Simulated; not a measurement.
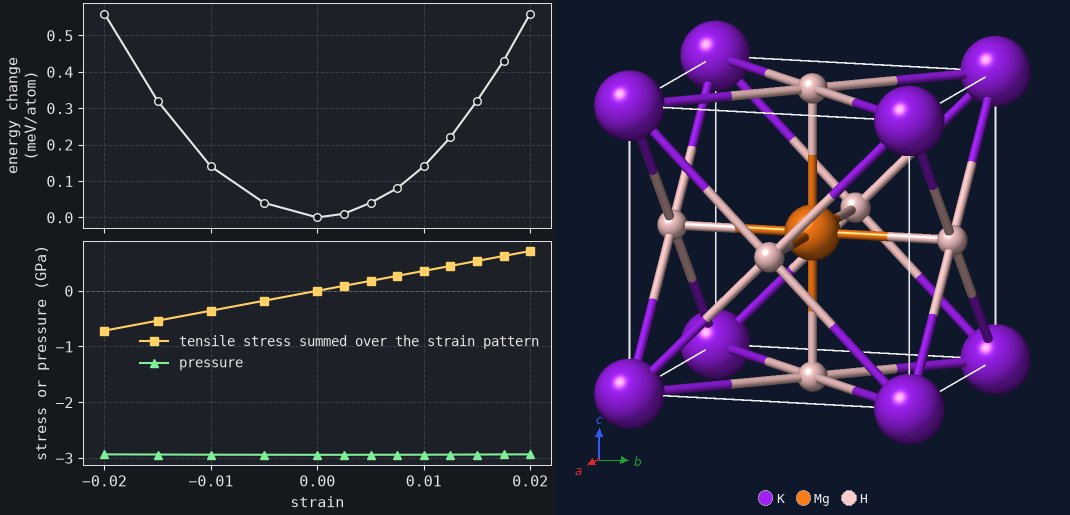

The figure shows the energy change, tensile stress summed over the strain pattern and pressure against strain for KMgH₃, space group Pm-3m (No. 221). The cell is drawn beside the plot.

Structure:
```yaml
crystal:
  lattice:
    - [4.02500, 0.00000, 0.00000]
    - [0.00000, 4.02500, 0.00000]
    - [0.00000, 0.00000, 4.02500]
  atoms:
    - { symbol: K, position: [0.00000, 0.00000, 0.00000] }
    - { symbol: Mg, position: [0.50000, 0.50000, 0.50000] }
    - { symbol: H, position: [0.00000, 0.50000, 0.50000] }
    - { symbol: H, position: [0.50000, 0.00000, 0.50000] }
    - { symbol: H, position: [0.50000, 0.50000, 0.00000] }
```

Computed with an electronic-structure code: homogeneous strain of a crystal along one Voigt pattern with engineering shear, fractional coordinates fixed, by plane-wave density functional theory with PAW datasets, free energies less that of the undisturbed cell, pressure positive in compression; scalar-relativistic. Level: LDA, no spin polarisation.

wave cutoff 420 eV; k mesh 8×8×8; occupations Gaussian; smearing width 0.05 eV; k shift (0, 0, 0) (mesh steps); start as given; strain pattern (0, 0, 0, 1, 0, 0) (xx yy zz yz xz xy with engineering shear).

The points at strain −0.015, −0.005, 0.01 and 0.02 follow from computed ones by symmetry.

Where does the curve of the energy change have its lowest point?

Answer. The lowest computed point is at strain 0.0000 (0.00 meV/atom), and no other minimum shows.

How does the tensile stress summed over the strain pattern vary with strain?

Answer. It rises from −0.715 GPa at strain −0.0200 to 0.715 GPa at 0.0200, and changes sign near 0.0000.

What does the pressure do across the range?

Answer. It goes from −2.937 GPa at strain −0.0200 to −2.937 GPa at 0.0200, not monotonically, with a low of −2.945 GPa at 0.0000.

Caveats: reference crystal is not relaxed.

Cost: 9 of the runs behind this (LDA single point; inputs of 5 atoms) took 3.5 to 9.4 s of wall time each (median 6.3 s), on one thread of Arm Neoverse V1. Launch command: `dft run input.yaml --threads 1 --pin off --max-ram 2560MiB --backend cpu --events-out ev --progress --plain --runs-dir out`. The hosts were shared, so the times are rough. The program was a development build.
